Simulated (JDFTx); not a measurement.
**Energy of CdS along an even scaling of the cell**

System: CdS (2 atoms in the cell).
Method: Kohn-Sham DFT of a periodic cell, PBEsol, PseudoDojo-SR-PBEsol-0.4.1-standard, no spin polarisation (JDFTx 1.7.0 (patched build)).

The 7 runs differ only in the geometry, by an even scaling of the cell at fixed fractional positions. The structure derives from a Materials Project entry.

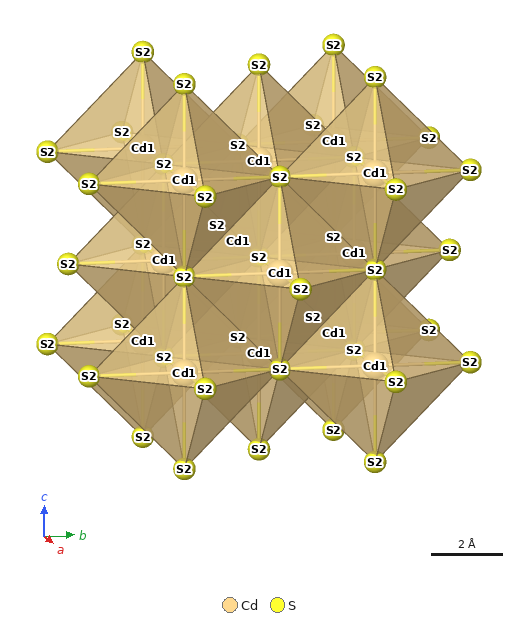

Figure 1. The structure of run 4 (polyhedral view of the cell 4 times as large as that of the calculation, set on its symmetry axes, seen slightly off an axis; polyhedra are completed across the faces of the cell; atoms are numbered from 1 in the order of the input). An atom can appear more than once, as a periodic image.

## Input of run 4
```
lattice \
    0.0000000000     5.2028771143     5.2028771143 \
    5.2028771143     0.0000000000     5.2028771143 \
    5.2028771143     5.2028771143     0.0000000000
coords-type Lattice
ion Cd     0.0000000000     0.0000000000     0.0000000000 1
ion S      0.5000000000     0.5000000000     0.5000000000 1

ion-species pseudo/Cd.upf
ion-species pseudo/S.upf
elec-cutoff 51 408
elec-ex-corr gga-PBEsol
kpoint-folding 8 8 8
elec-smearing Fermi 0.0018374661
elec-n-bands 19
electronic-SCF nIterations 100 energyDiffThreshold 1e-09
electronic-minimize nIterations 30 energyDiffThreshold 1e-7
forces-output-coords Cartesian

dump-name run.$VAR
dump End Ecomponents EigStats BandEigs Kpoints Forces Stress ElecDensity Dtot KEdensity
```

Command:
```bash
jdftx -c 1 -i CdS.in -o CdS.out
```

Lattice vectors (Å) and fractional positions of run 4:
```
   0.000000    2.753244    2.753244
   2.753244    0.000000    2.753244
   2.753244    2.753244    0.000000
Cd  0.000000  0.000000  0.000000
S   0.500000  0.500000  0.500000
```

Run 2 differs from it as follows:
```diff
-    0.0000000000     5.2028771143     5.2028771143 \
-    5.2028771143     0.0000000000     5.2028771143 \
-    5.2028771143     5.2028771143     0.0000000000
+    0.0000000000     5.1325593443     5.1325593443 \
+    5.1325593443     0.0000000000     5.1325593443 \
+    5.1325593443     5.1325593443     0.0000000000
```

## Results, with one run withheld

```tsv
run	volume per atom (Å³)	free energy per atom, from the lowest run given (meV)	pressure (GPa)
1	19.618	0.00	0.15
2	20.036	?	?
3	20.453	7.64	−3.06
4	20.871	17.24	−4.39
5	21.288	30.13	−5.57
6	21.705	45.91	−6.61
7	22.123	64.22	−7.53
```

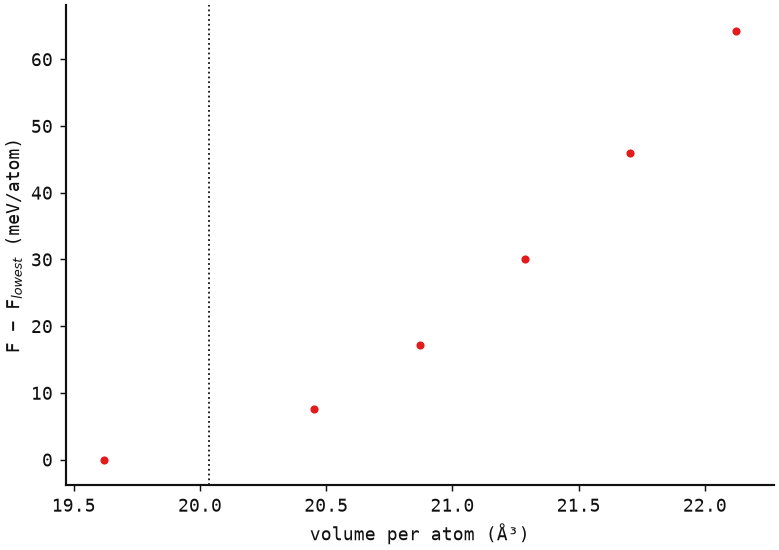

Figure 2. Free energy per atom of the runs given; the dotted line marks run 2.

Fit the runs given and predict run 2.

A cubic polynomial in V^(−2/3) (the Birch–Murnaghan form), fitted to the 6 runs given, misses them by at most 0.02 meV per atom. With x = V^(−2/3) − 0.13145 Å⁻², it reads F = 20.402 − 6988.9 x + 5.8588e+05 x² + 2.0125e+06 x³ (meV per atom). At run 2 it gives 1.72 meV per atom, and the run itself gives 1.73. The slope of the fit gives a pressure −dF/dV of −1.50 GPa there, and the run prints −1.55 GPa. The two needn't agree exactly: the fit is approximate, and the printed stress carries an error of its own. The fit has its minimum at 19.669 Å³ per atom, where V d²F/dV² gives 84.7 GPa: the bulk modulus at this level, since symmetry fixes the shape and the positions.

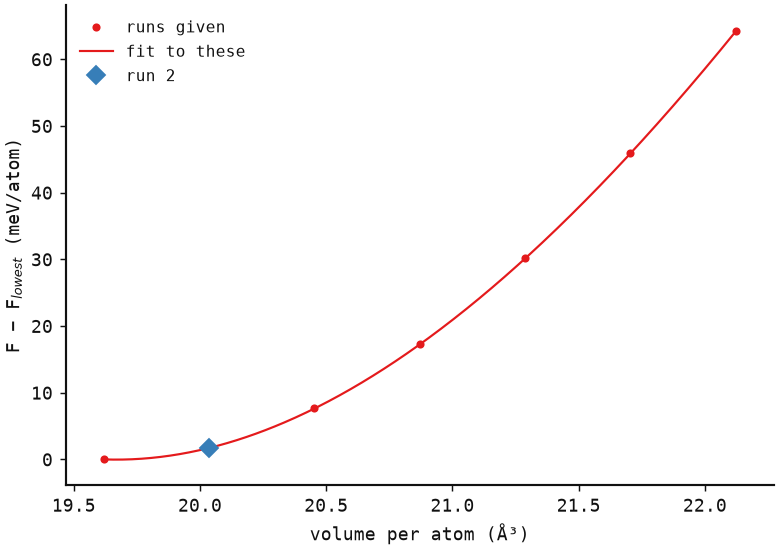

Figure 3. The fit and the withheld run.

## Some lines of the output (run 2)
```
[...]
unit cell volume = 270.416
     Etot =     -178.2514430617557650
        F =     -178.2515098732262686
	HOMO-LUMO gap: +0.027556
	Optical gap  : +0.062665 at state 0 ( [ +0.000000 +0.000000 +0.000000 ] spin 0 )
```

Timing: 7 timed runs behind this (PBEsol equation of state; inputs of 2 atoms) needed 2.5 to 3.1 min of wall time each (median 2.6 min), on one thread of Arm Neoverse V2. The hosts were shared, so the times are rough.
